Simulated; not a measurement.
Consider Ni (slab).

Input file:

```
crystal:
  lattice:
    - [2.4211813597, 0.0, 0.0]
    - [-1.2105906799, 2.0968045647, 0.0]
    - [0.0, 0.0, 24.8844315101]
  atoms:
    - { symbol: Ni, position: [0.6666666667, 0.3333333333, 0.3013932626], spin: 0.7 }
    - { symbol: Ni, position: [0.3333333333, 0.6666666667, 0.3808359575], spin: 0.7 }
    - { symbol: Ni, position: [0.0, 0.0, 0.4602786525], spin: 0.7 }
    - { symbol: Ni, position: [0.6666666667, 0.3333333333, 0.5397213475], spin: 0.7 }
    - { symbol: Ni, position: [0.3333333333, 0.6666666667, 0.6191640425], spin: 0.7 }
    - { symbol: Ni, position: [0.0, 0.0, 0.6986067374], spin: 0.7 }
basis:
  ecutwfc: 420
kpoints:
  mp_grid: { grid: [15, 15, 1] }
hamiltonian:
  xc: lda
scf:
  occupations: { method: gaussian, width: 0.1 }
output:
  forces: true
  stress: true
  eigenvalues: true
  populations: true
  write_density: true
  write_potential: true
  elf: true
  volumetric_format: npy
magnetization:
  spin_polarized: true
efield:
  axis: 3
  dipole_correction: true
  ramp_width: 0.04
```

Run with:

```sh
dft run input.yaml --threads 4 --pin off --max-ram 8192MiB --backend cpu --events-out ev --progress --plain --runs-dir out
```

Spin-polarised.

Computed with DFT LDA, scalar-relativistic, plane waves, PAW.

**Predict the valence pseudo-density, electron localisation function and spin density between the atoms.**

Ni–Ni (2.42 Å): ρ is about 0.38 e/Å³ halfway; the ELF is about 0.25 at the midpoint (no localised pair shows between them).
The largest spin moments sit on Ni: +0.7 μB (×6) in one cell of 6 atoms: parallel main moments (a ferromagnetic arrangement) in this solution. The cell of the calculation (6 atoms) carries 3.8 μB of net spin moment.

**Does the calculation make it a metal, or give it a gap?**

It is gapless in this calculation (a metal or semimetal).

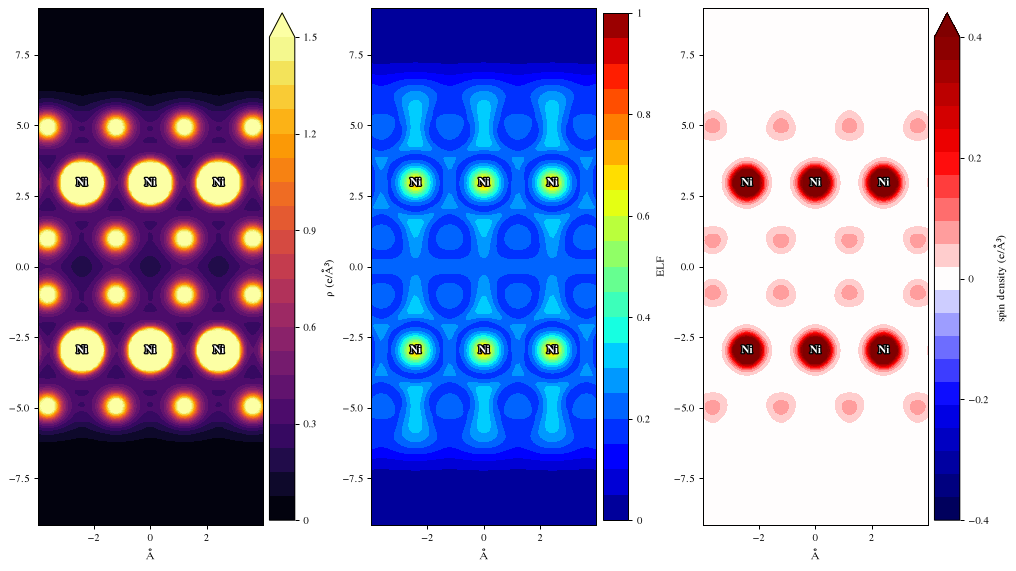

Computed valence pseudo-density, electron localisation function and spin density on the (100) plane of the calculation cell, a cut from vacuum to vacuum, in this order. Atoms just off the plane (Ni, 0.7 Å away) can leave unmarked features too.

Cost: the LDA single point behind this (6 atoms in its input) took 58 s (wall time) on 4 threads of Arm Neoverse V1, with a peak memory of 0.69 GiB. The host was shared, so the time is rough. The program was a development build.
